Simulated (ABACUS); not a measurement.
# A series of single points on Sb

System: Sb (R-3m, 2 atoms in the cell).
Method: Kohn-Sham DFT of a periodic cell, PBE, PseudoDojo NC SR 0.4.1 PBE standard, no spin polarisation (ABACUS 3.10.1).

The 7 runs differ only in the geometry, by an even scaling of the cell at fixed fractional positions. The structure derives from an entry of the Crystallography Open Database.

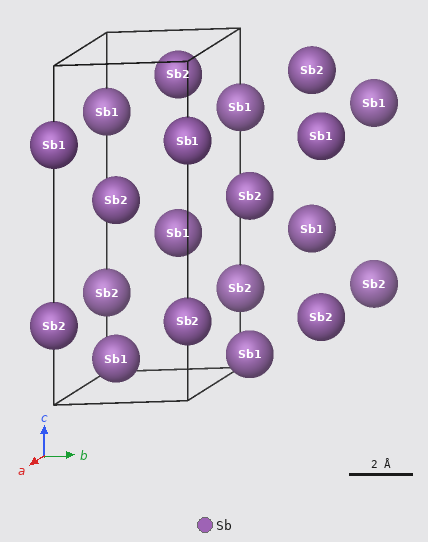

Figure 1. The structure of run 4 (spheres-only view of the cell 3 times as large as that of the calculation, set on its symmetry axes, repeated 1 × 2 × 1, seen slightly off an axis; atoms are numbered from 1 in the order of the input).

## Input of run 4
```
INPUT_PARAMETERS
suffix              Sb
calculation         scf
basis_type          pw
pseudo_dir          ./
symmetry            1
dft_functional      pbe
ecutwfc             81
pseudo_rcut         10
nspin               1
nbands              19
ks_solver           dav
smearing_method     fd
smearing_sigma      0.00367493
scf_thr             1e-08
scf_nmax            100
mixing_type         broyden
mixing_beta         0.7
cal_force           1
cal_stress          1
kpar                4
```

## File STRU of run 4
```
ATOMIC_SPECIES
Sb 121.7600 Sb.upf

LATTICE_CONSTANT
1.8897261246

LATTICE_VECTORS
2.1542000000 1.2437279499 3.7580000000
-2.1542000000 1.2437279499 3.7580000000
0.0000000000 -2.4874558998 3.7580000000

ATOMIC_POSITIONS
Direct

Sb
0.0
2
0.7665100000 0.7665100000 0.7665100000 1 1 1
0.2334900000 0.2334900000 0.2334900000 1 1 1
```

## File KPT of run 4
```
K_POINTS
0
Gamma
8 8 8 0 0 0
```

Command:
```bash
OMP_NUM_THREADS=1 mpirun -np 4 abacus > log
```

Run 2 differs from it as follows:
```diff
-2.1542000000 1.2437279499 3.7580000000
--2.1542000000 1.2437279499 3.7580000000
-0.0000000000 -2.4874558998 3.7580000000
+2.1250856202 1.2269187549 3.7072099901
+-2.1250856202 1.2269187549 3.7072099901
+0.0000000000 -2.4538375098 3.7072099901
```

## Results, with one run withheld

| run | volume per atom (Å³) | free energy per atom, from the lowest run given (meV) | pressure (GPa) |
| --- | --- | --- | --- |
| 1 | 28.393 | 66.94 | 7.11 |
| 2 | 28.998 | ? | ? |
| 3 | 29.602 | 24.93 | 4.00 |
| 4 | 30.206 | 12.10 | 2.69 |
| 5 | 30.810 | 3.97 | 1.51 |
| 6 | 31.414 | 0.08 | 0.44 |
| 7 | 32.018 | 0.00 | −0.51 |

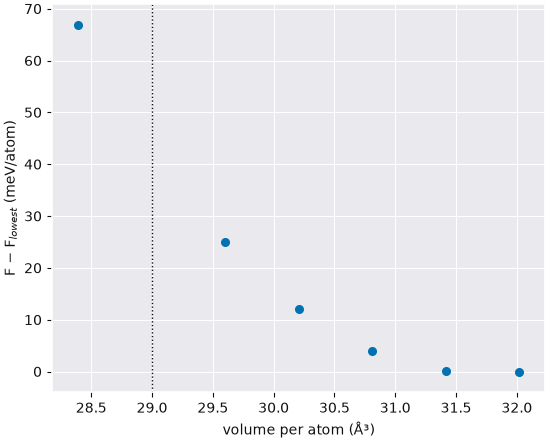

Figure 2. Free energy per atom of the runs given; the dotted line marks run 2.

Estimate the energy of run 2 from the others.

A cubic polynomial in V^(−2/3) (the Birch–Murnaghan form), fitted to the 6 runs given, misses them by under 0.01 meV per atom. With x = V^(−2/3) − 0.10274 Å⁻², it reads F = 9.5039 + 6728.5 x + 1.1498e+06 x² + 2.8562e+06 x³ (meV per atom). At run 2 it gives 43.00 meV per atom, and the run itself gives 43.00. The slope of the fit gives a pressure −dF/dV of 5.54 GPa there, and the run prints 5.47 GPa. The two needn't agree exactly: the fit is approximate, and the printed stress is taken on a finite basis. The fit has its minimum at 31.727 Å³ per atom, where V d²F/dV² gives 50.3 GPa. Cell shape and fractional positions are held, so this is the stiffness under even scaling; the relaxed bulk modulus wasn't computed.

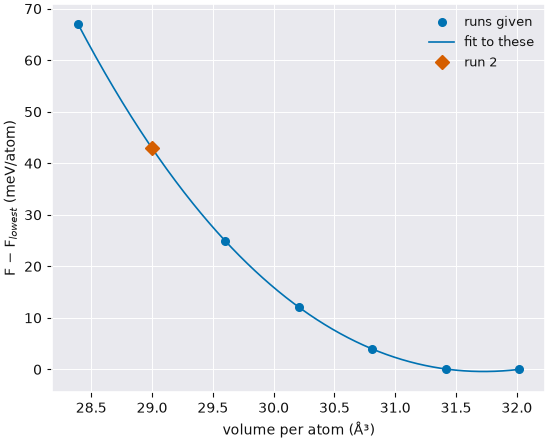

Figure 3. The fit and the withheld run.

## Some lines of the output (run 2)
```
[...]
                          Volume (Bohr^3) = 391.37
                             Volume (A^3) = 57.9949
 E_Fermi        0.8273816044         11.2571042398
 E_Fermi        0.8282387223         11.2687659269
 E_Fermi        0.8300359576         11.2932185677
 E_Fermi        0.8301284530         11.2944770328
 E_Fermi        0.8302573003         11.2962300901
 E_Fermi        0.8302627720         11.2963045361
 E_KS(sigma->0) -363.8131411989      -4949.9317275838
 E_Fermi        0.8302769438         11.2964973536
 final etot is -4949.9332543 eV
 EFERMI = 11.296497354 eV
 TOTAL-PRESSURE: 54.662989 KBAR
 !FINAL_ETOT_IS -4949.9332542541123985 eV
```

Time and hardware: 7 timed runs behind this (PBE equation of state; inputs of 2 atoms) took 26 to 36 s of wall time each (median 32 s), on 4 MPI ranks of Intel Xeon Platinum 8488C (Sapphire Rapids). The hosts were shared with other jobs, which can slow a run.
